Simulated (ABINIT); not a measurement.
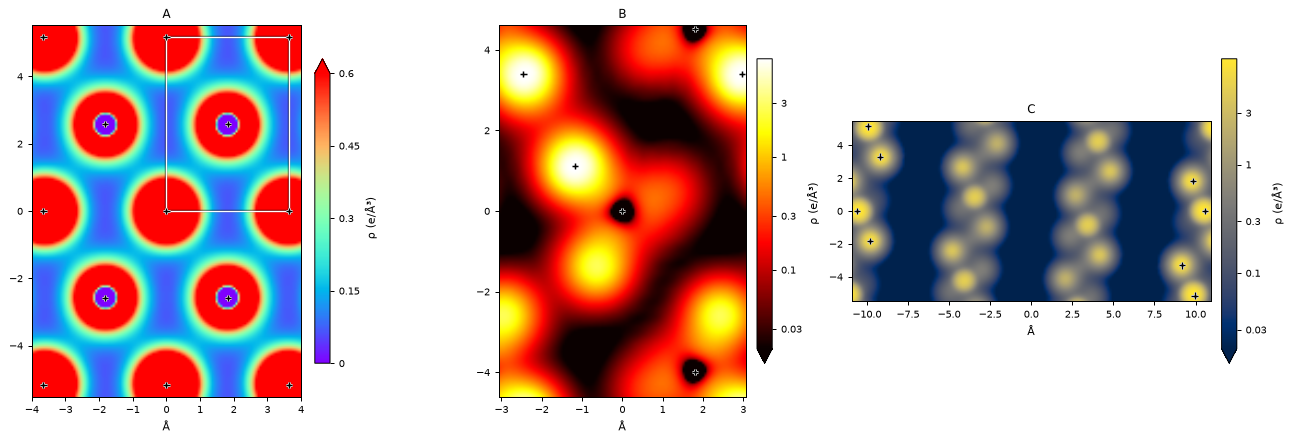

The valence pseudo-density of 3 systems, each on a plane through atoms (crosses mark nuclei in the plane).

Computed with Kohn-Sham DFT of a periodic cell, LDA, JTH PAW LDA v2.0 in ABINIT.

System 1: SiO₂, the (110) plane of the conventional cell. Space group P3₁21; a structure from a database of computed crystals, not necessarily the ambient phase; computed pressure about −3 GPa in this cell.

System 2: PbS, the (110) plane of the conventional cell. Space group Pm-3m; a structure from a database of computed crystals, not necessarily the ambient phase; computed pressure about −5 GPa in this cell.

System 3: TiO₂, the (111) plane of the conventional cell. Space group R-3m; a structure from a database of computed crystals, not necessarily the ambient phase; not relaxed (largest force 0.8 eV/Å); computed pressure about −7 GPa in this cell.

```
Ti O
1.0
     2.99466    0.00000    0.00000
    -1.49733    2.59345    0.00000
     0.00000    0.00000   20.94463
Ti O
3 6
Direct
  0.00000 0.00000 0.00000
  0.66667 0.33333 0.33333
  0.33333 0.66667 0.66667
  0.33333 0.66667 0.04620
  0.00000 0.00000 0.37953
  0.66667 0.33333 0.71287
  0.33333 0.66667 0.28713
  0.00000 0.00000 0.62047
  0.66667 0.33333 0.95380
```

> Match each panel to its system.

Panel A is system 2, PbS: the plane holds Pb and S. Pb–S (3.16 Å): the density is about 0.16 e/Å³ at the midpoint. Panel B is system 1, SiO₂: the plane holds Si and O. Si–O (1.62 Å): ρ at the midpoint is about 1.2 e/Å³. Panel C is system 3, TiO₂: the plane holds Ti and O. Ti–O (1.98 Å): the density is about 0.7 e/Å³ at the midpoint.

Timing: 3 timed runs behind this (LDA band structure; inputs of 2 to 9 atoms) took 29 s to 7.7 min of wall time each, on one thread of various AMD EPYC, Arm Neoverse and Intel Xeon processors. Launch command: `abinit run.abi > log 2>&1`. The hosts were shared with other jobs.
